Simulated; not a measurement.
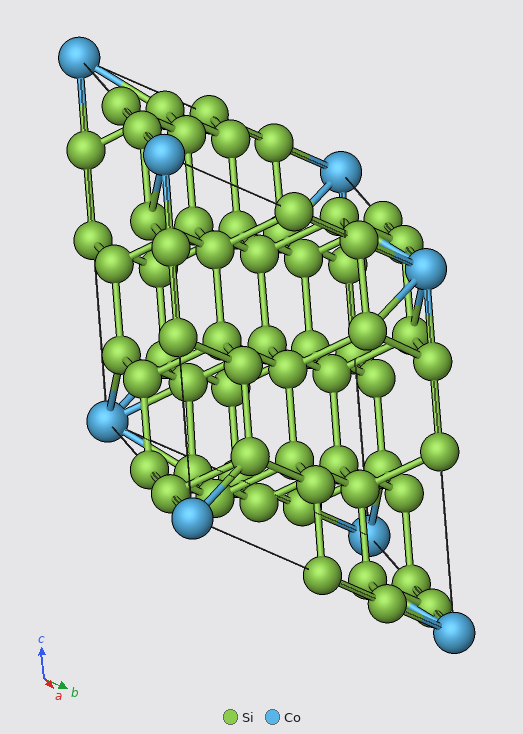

Shown here is a ball-and-stick view of the crystal, taken slightly off an axis. The outline marks the simulation cell. Cell: a = 9.474 Å, b = 9.474 Å, c = 9.474 Å, α = 109.47°, β = 109.47°, γ = 109.47°.

- The stoichiometry is CoSi$_{32}$.
- The cell has 33 atoms, namely 1 Co, 32 Si.
- Co is coordinated by ten Si at about 2.4 to 2.7 Å.
- The bonds build a three-dimensional framework.

Origin of the cell: a structure listed in the Materials Project, repeated into a supercell with a point defect put in. Later steps of the study changed the cell or its atoms. The atoms were relaxed in a fixed cell with the program, DFT PBE, scalar-relativistic, plane waves, PAW.

Cost: the PBE relaxation behind this (33 atoms in its input) needed 23 s (wall time) on 8 threads of AMD EPYC 9R45 (Zen 5), with a peak memory of 2.8 GiB. The host was shared with other jobs. The program was a development build.
